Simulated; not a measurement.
**From AlRu to TiAl**

System: AlRu (2 atoms in the cell).
Method of run A: DFT PBE, scalar-relativistic, plane waves, PAW, no spin polarisation.
System of run B: TiAl (P4/mmm, 2 atoms in the cell).

On run A: The structure was made by swapping elements on the sites of another compound; it need not be a known phase. On run B: The structure derives from a Materials Project entry. Text and figures count atoms from 1; the logs count them from 0 in places.

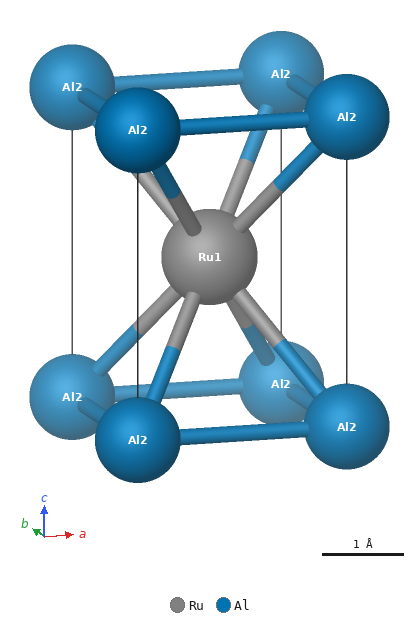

Fig. 1: The structure as given in the input (ball-and-stick view of the cell of the calculation, seen slightly off an axis; atoms are numbered from 1 in the order of the input).

### The input, run A
```yaml
crystal:
  lattice:
    - [2.7257544626, 0.0, 0.0]
    - [0.0, 2.7257544626, 0.0]
    - [0.0, 0.0, 3.9396844485]
  atoms:
    - { symbol: Ru, position: [0.5, 0.5, 0.5] }
    - { symbol: Al, position: [0.0, 0.0, 0.0] }
basis:
  ecutwfc: 420
kpoints:
  mp_grid: { grid: [16, 16, 10] }
hamiltonian:
  xc: pbe
scf:
  occupations: { method: gaussian, width: 0.1 }
output:
  forces: true
  stress: true
  eigenvalues: true
relax:
  adjacent_minimum: "off"
  f_tol: 0.01
  max_steps: 60
  cell: { stress_tol: 0.1 }
```

Command:
```bash
dft run input.yaml --threads 1 --pin off --max-ram 2560MiB --backend cpu --events-out ev --progress --plain --runs-dir out
```

Hardware: 1 thread of Intel Xeon (Sapphire Rapids), 64 GiB of memory available, shared host.

### Output, shortened to warnings, some set-up lines, iterations and results (run A)
```
Basis set: ecut = 420 eV, 585 PW (Γ), exchange–correlation on 40×40×54 points (8 copies of the dense FFT grid, shifted against one another)
Symmetry: 16 space group operations
k-points: 270 of 2560
Initial density: superposition of atomic densities (neutral atoms: chi_scale 0, normalization atom), corrected by the library's trained network
[...]
SCF iter   1: F=—  HF=-6416.732235 eV  |F-HF|=—  |Δ(HF+E_count)|=         —  Δρ=3.50e-3  dr2=1.19e-3  ethr=1.77e-3  ⟨swp⟩=5.0  Hψ=20049  notcnv=0
SCF iter   2: F=—  HF=-6416.732399 eV  |F-HF|=—  |Δ(HF+E_count)|=   1.64e-4  Δρ=1.93e-3  dr2=4.26e-4  ethr=6.27e-6  ⟨swp⟩=2.0  Hψ=7255  notcnv=0
SCF iter   3: F=—  HF=-6416.732443 eV  |F-HF|=—  |Δ(HF+E_count)|=   4.39e-5  Δρ=1.94e-4  dr2=2.97e-6  ethr=2.24e-6  ⟨swp⟩=2.0  Hψ=6283  notcnv=0
SCF iter   4: F=—  HF=-6416.732465 eV  |F-HF|=—  |Δ(HF+E_count)|=   2.24e-5  Δρ=5.11e-5  dr2=4.35e-7  ethr=1.56e-8  ⟨swp⟩=2.3  Hψ=4629  notcnv=0
SCF iter   5: F=—  HF=-6416.732465 eV  |F-HF|=—  |Δ(HF+E_count)|=   1.05e-7  Δρ=3.07e-5  dr2=1.35e-7  ethr=2.29e-9  ⟨swp⟩=2.6  Hψ=6436  notcnv=0
[... 79 lines ...]
SCF iter   5: F=-6417.473487 eV  HF=-6417.473487 eV  |F-HF|=0.00e0  |Δ(HF+E_count)|=  1.82e-12  Δρ=1.87e-8  dr2=5.67e-14  ethr=1.00e-12  ⟨swp⟩=1.0  Hψ=3780  notcnv=0
SCF iter   6: F=-6417.473487 eV  HF=-6417.473487 eV  |F-HF|=0.00e0  |Δ(HF+E_count)|=    0.00e0  Δρ=4.06e-9  dr2=2.15e-15  ethr=1.00e-12  ⟨swp⟩=1.0  Hψ=3780  notcnv=0
SCF iter   7: F=-6417.473487 eV  HF=-6417.473487 eV  |F-HF|=9.09e-13  |Δ(HF+E_count)|=  9.09e-13  Δρ=7.61e-10  dr2=1.10e-16  ethr=1.00e-12  ⟨swp⟩=1.8  Hψ=9027  notcnv=0
SCF 11 converged in 7 iterations: F = -6417.473487 eV  dr2 = 1.10e-16
relax step  11: F+E_penalty+E_count = -6417.47348730 eV  Δ(F+E_penalty+E_count) = -1.752e-5 eV  max|allowed force component| = 2.248e-29 eV/Å  Δτ_max = 0.0000 Å  P = -0.028 …
basis re-selected at this cell: Δ(F+E_penalty+E_count) = -1.752e-5 eV, ΔP = +0.000 GPa vs the last step (what re-selecting the basis moved, of the pressure what is left beyond the Pulay correction that the steps carried, after the strain that the cell walked since its last selection, with what the …
SCF converged after 7 iterations
Free energy (F): -6417.473487 eV
Harris-Foulkes:  -6417.473487 eV  (|F-HF|=9.09e-13)
Internal energy: -6417.465525 eV  (E = F + TS)
E sigma→0 (E₀):  -6417.469506 eV
Entropy (-TS):   -0.007962 eV (-3.981 meV/atom)
Fermi energy:    15.891776 eV
--- Per-component energies (eV) ---
  E_band       = -123.961961
  E_kinetic    = 542.634437
  E_local      = -1809.861863  (includes V_loc(G=0)·N_el)
  E_nonlocal   = 354.550557
  E_hartree    = 642.974062
  E_xc         = -231.990327
  E_vxc        = -270.412903  (∫ρ·V_xc dr)
  E_paw        = -3929.171019  (= ΣΔE_a)
  E_vpaw       = -226.820143  (= ΣTr[D̂ρ^β])
  E_aug_tail   = -0.000170  (compensation charges beyond the density's cutoff)
  E_ewald      = -1986.601203
  E_smearing   = -0.007962  (= −TS)
  E_closure    = 0.000000  (closes the sum)
  Σ components = -6417.473487   (vs F -6417.473487, Δ=0.00e0)
--- Forces (eV/Å), atoms counted from 1 ---
  atom   1  Ru     0.00000000     0.00000000     0.00000000
  atom   2  Al     0.00000000     0.00000000    -0.00000000
  max |Σ_I F_I| component: 4.34e-29 eV/Å
--- Stress (GPa, compression-positive) ---
       -0.018784      -0.000000      -0.000000
       -0.000000      -0.018784      -0.000000
       -0.000000      -0.000000      -0.046145
  P = ⅓ Tr σ = -0.0279 GPa (-0.279 kbar)
--- Relaxed structure (9 steps of the walk, 9 accepted, 2 SCFs on fresh bases) ---
  F+E_penalty+E_count = -6417.47348730 eV   max|allowed force component| = 2.248e-29 eV/Å   (the final SCF, on the basis selected at the relaxed cell)
  cell:  # Å, volume = 27.1077 Å³
    - [3.0047389820486923, -1.9269665494747223e-33, 0.0]
    - [-1.9269665494747223e-33, 3.0047389820486923, 0.0]
    - [0.0, 0.0, 3.0024683943668102]
  atoms:
    - { symbol: Ru, position: [0.49999999999999994, 0.49999999999999994, 0.5] }
    - { symbol: Al, position: [-4.885252941460184e-35, 1.104011964171793e-36, 0.0] }
```

For run B the input was changed thus:
```diff
-    - [2.7257544626, 0.0, 0.0]
-    - [0.0, 2.7257544626, 0.0]
-    - [0.0, 0.0, 3.9396844485]
+    - [2.81075181, 0.0, 0.0]
+    - [0.0, 2.81075181, 0.0]
+    - [0.0, 0.0, 4.06642192]
-    - { symbol: Ru, position: [0.5, 0.5, 0.5] }
+    - { symbol: Ti, position: [0.5, 0.5, 0.5] }
-  mp_grid: { grid: [16, 16, 10] }
+  mp_grid: { grid: [14, 14, 10] }
-  f_tol: 0.01
-  max_steps: 60
-  cell: { stress_tol: 0.1 }
+  f_tol: 0.005
+  max_steps: 80
+  cell: { stress_tol: 0.05 }
```

Predict how the results change.

The total energies belong to different systems, so their difference says nothing on which is more stable or more accurate. The volume per atom goes from 13.55 to 16.23 Å³. The SCF takes 27 iterations over all geometry steps against 67. The irreducible k-points go from 270 to 216. On the same kind of shared host run B took about 0.3 times as long.

### Output, shortened to warnings, some set-up lines, iterations and results (run B)
```
Basis set: ecut = 420 eV, 649 PW (Γ), exchange–correlation on 40×40×60 points (8 copies of the dense FFT grid, shifted against one another)
Symmetry: 16 space group operations
k-points: 216 of 1960
Initial density: superposition of atomic densities (neutral atoms: chi_scale 0, normalization atom), corrected by the library's trained network
[...]
SCF iter   1: F=—  HF=-3037.983296 eV  |F-HF|=—  |Δ(HF+E_count)|=         —  Δρ=3.77e-3  dr2=3.78e-3  ethr=1.77e-3  ⟨swp⟩=4.9  Hψ=13062  notcnv=0
SCF iter   2: F=—  HF=-3037.982909 eV  |F-HF|=—  |Δ(HF+E_count)|=   3.87e-4  Δρ=2.21e-3  dr2=1.75e-3  ethr=2.52e-5  ⟨swp⟩=1.0  Hψ=4320  notcnv=0
SCF iter   3: F=—  HF=-3037.982726 eV  |F-HF|=—  |Δ(HF+E_count)|=   1.84e-4  Δρ=1.35e-4  dr2=1.77e-6  ethr=1.16e-5  ⟨swp⟩=1.8  Hψ=2956  notcnv=0
SCF iter   4: F=—  HF=-3037.982761 eV  |F-HF|=—  |Δ(HF+E_count)|=   3.47e-5  Δρ=3.36e-5  dr2=1.06e-7  ethr=1.18e-8  ⟨swp⟩=2.0  Hψ=3836  notcnv=0
SCF iter   5: F=-3037.982761 eV  HF=-3037.982761 eV  |F-HF|=9.39e-9  |Δ(HF+E_count)|=   1.21e-7  Δρ=5.66e-6  dr2=1.23e-8  ethr=7.09e-10  ⟨swp⟩=3.0  Hψ=4260  notcnv=0
[... 25 lines ...]
SCF iter   7: F=-3037.984067 eV  HF=-3037.984067 eV  |F-HF|=4.55e-13  |Δ(HF+E_count)|=    0.00e0  Δρ=3.31e-9  dr2=2.83e-15  ethr=1.00e-12  ⟨swp⟩=1.0  Hψ=2592  notcnv=0
SCF iter   8: F=-3037.984067 eV  HF=-3037.984067 eV  |F-HF|=4.55e-13  |Δ(HF+E_count)|=  4.55e-13  Δρ=7.07e-10  dr2=1.35e-16  ethr=1.00e-12  ⟨swp⟩=1.0  Hψ=2592  notcnv=0
SCF iter   9: F=-3037.984067 eV  HF=-3037.984067 eV  |F-HF|=4.55e-13  |Δ(HF+E_count)|=  4.55e-13  Δρ=1.64e-10  dr2=6.72e-18  ethr=1.00e-12  ⟨swp⟩=1.0  Hψ=6052  notcnv=0
SCF 4 converged in 9 iterations: F = -3037.984067 eV  dr2 = 6.72e-18
relax step   4: F+E_penalty+E_count = -3037.98406693 eV  Δ(F+E_penalty+E_count) = -9.688e-5 eV  max|allowed force component| = 5.098e-29 eV/Å  Δτ_max = 0.0000 Å  P = -0.007 …
basis re-selected at this cell: Δ(F+E_penalty+E_count) = -9.688e-5 eV, ΔP = +0.004 GPa vs the last step (what re-selecting the basis moved, of the pressure what is left beyond the Pulay correction that the steps carried, after the strain that the cell walked since its last selection, with what the …
SCF converged after 9 iterations
Free energy (F): -3037.984067 eV
Harris-Foulkes:  -3037.984067 eV  (|F-HF|=4.55e-13)
Internal energy: -3037.975547 eV  (E = F + TS)
E sigma→0 (E₀):  -3037.979807 eV
Entropy (-TS):   -0.008520 eV (-4.260 meV/atom)
Fermi energy:    10.979740 eV
--- Per-component energies (eV) ---
  E_band       = -164.863129
  E_kinetic    = 296.433838
  E_local      = -1078.145438  (includes V_loc(G=0)·N_el)
  E_nonlocal   = 19.101969
  E_hartree    = 462.306186
  E_xc         = -137.737165
  E_vxc        = -151.610686  (∫ρ·V_xc dr)
  E_paw        = -1515.538371  (= ΣΔE_a)
  E_vpaw       = -175.255310  (= ΣTr[D̂ρ^β])
  E_aug_tail   = 0.000125  (compensation charges beyond the density's cutoff)
  E_ewald      = -1084.396692
  E_smearing   = -0.008520  (= −TS)
  E_closure    = -0.000000  (closes the sum)
  Σ components = -3037.984067   (vs F -3037.984067, Δ=0.00e0)
--- Forces (eV/Å), atoms counted from 1 ---
  atom   1  Ti    -0.00000000    -0.00000000     0.00000000
  atom   2  Al     0.00000000     0.00000000     0.00000000
  max |Σ_I F_I| component: 1.00e-28 eV/Å
--- Stress (GPa, compression-positive) ---
        0.001149       0.000000       0.000000
        0.000000       0.001149       0.000000
        0.000000       0.000000      -0.023623
  P = ⅓ Tr σ = -0.0071 GPa (-0.071 kbar)
--- Relaxed structure (3 steps of the walk, 3 accepted, 1 SCFs on fresh bases) ---
  F+E_penalty+E_count = -3037.98406693 eV   max|allowed force component| = 5.098e-29 eV/Å   (the final SCF, on the basis selected at the relaxed cell)
  cell:  # Å, volume = 32.4698 Å³
    - [2.8216407387030156, -8.514265272803546e-35, 0.0]
    - [-8.514265272803546e-35, 2.8216407387030156, 0.0]
    - [0.0, 0.0, 4.078274213648649]
  atoms:
    - { symbol: Ti, position: [0.5000000000000001, 0.5000000000000001, 0.5] }
    - { symbol: Al, position: [-5.2246576071590875e-34, 3.426004988301041e-35, 0.0] }
```

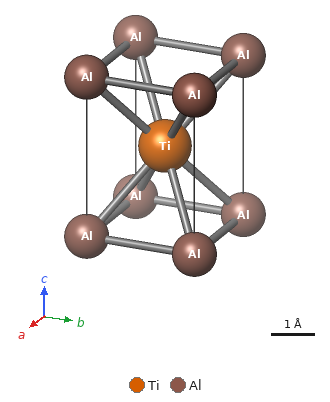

Fig. 2: The input structure of run B (ball-and-stick view of the cell of the calculation, seen at an oblique angle).

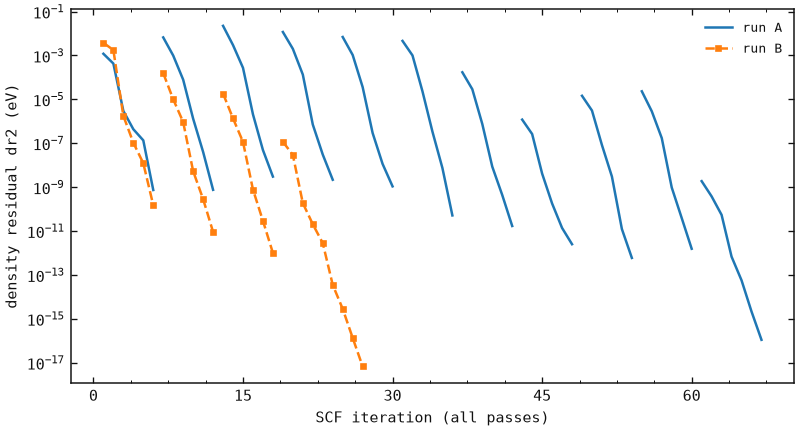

Fig. 3: Convergence of the two runs: density residual dr2 against the SCF iteration. A break in a curve parts two SCF passes. Run A takes 67 iterations in all, and run B takes 27.

### The two runs side by side

```tsv
quantity	run A	run B
outcome	converged	converged
free energy per atom (eV)	−3208.7367	−1518.9920
energy per atom, smearing taken to zero (eV)	−3208.7348	−1518.9899
gap on the mesh (eV)	0.00	0.00
pressure (GPa)	−0.03	−0.01
volume per atom (Å³)	13.55	16.23
largest force (eV/Å)	0.000	0.000
SCF iterations	67	27
irreducible k-points	270	216
wall time (shared host)	53 s	16 s
```
